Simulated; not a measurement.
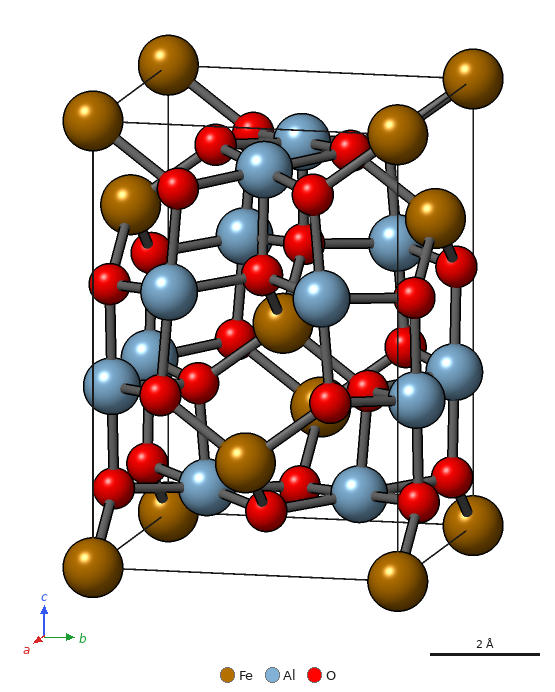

The crystal in a ball-and-stick representation, seen slightly off an axis. The conventional unit cell is outlined; an atom on or near a face, edge or corner is repeated at each equivalent position. Cell: a = 5.78 Å, b = 5.78 Å, c = 8.37 Å, α = 90.00°, β = 90.00°, γ = 90.00°.

The structure comes from a structure as deposited in the Crystallography Open Database, scaled to 101.3 % of the listed volume. What is shown is the relaxed result from the program, DFT, PAW plane waves, PBE+U.

### Describe the crystal.

The stoichiometry is Al2FeO4. It belongs to space group I4_1/amd (No. 141) and has a body-centred tetragonal lattice. Atoms per cell: 28 (8 Al, 4 Fe, 16 O). Each Fe has four O in a tetrahedral arrangement at about 2.0 Å. Around each Al lie six O in a distorted octahedral arrangement at about 1.9 Å. O is linked to three Al and one Fe in a distorted tetrahedral arrangement (about 1.9 Å to Al, 2.0 Å to Fe). The bonds build a three-dimensional framework.

Calculation details: DFT, PAW plane waves, PBE+U; 420 eV cutoff, k-points about 0.27 Å⁻¹ apart, cold smearing of 0.034 eV, U_eff = 3.54 eV on Fe d, collinear spins.

### Which atoms carry magnetic moments in this run, and how do they order?

The state reached is antiferromagnetic. Sizes: Fe 3.3 μB; net moment 0.0 μB in the run's cell of 14 atoms.

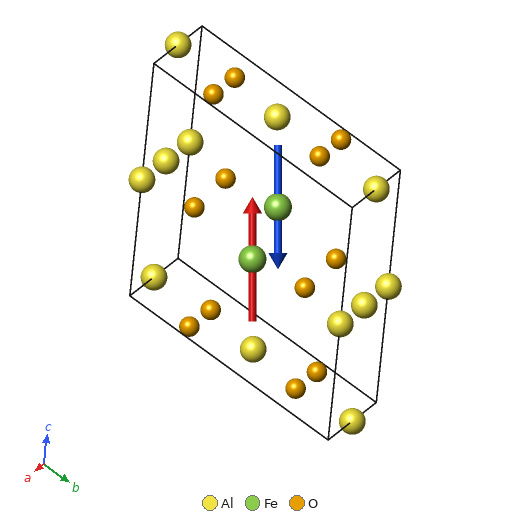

Site moments above 0.25 μB as arrows, small induced ones on non-metal atoms left out (red along the largest or up, blue against, purple across). The run's cell of 14 atoms is drawn in a reduced setting, so axes and origin can differ from the first picture.

### What does the calculation say: metal or gapped?

A semiconductor at this level, with a gap of 2.68 eV on the k-mesh.

### What charge does Bader's analysis assign to each element?

Al +2.54 e; Fe +1.38 e; O -1.61 e.

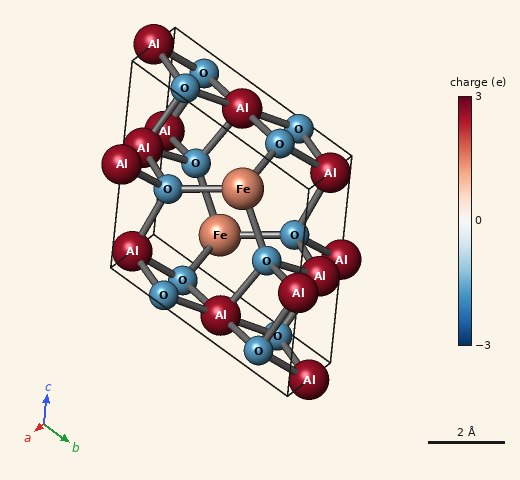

The atoms coloured by those charges. The run's cell of 14 atoms is drawn in a reduced setting, so axes and origin can differ from the first picture.

### Does the calculation find this structure at rest?

Yes. The largest force is 0.01 eV/Å. The pressure is 0.0 GPa, close to zero.

Time and hardware: the run behind this (14 atoms in its input) needed 7.3 min on 2 threads (processor not recorded). The command was `dft run input.yaml --threads 2 --pin off --max-ram 4096MiB --backend cpu --events-out ev --progress --plain --runs-dir out`. The program was a development build.
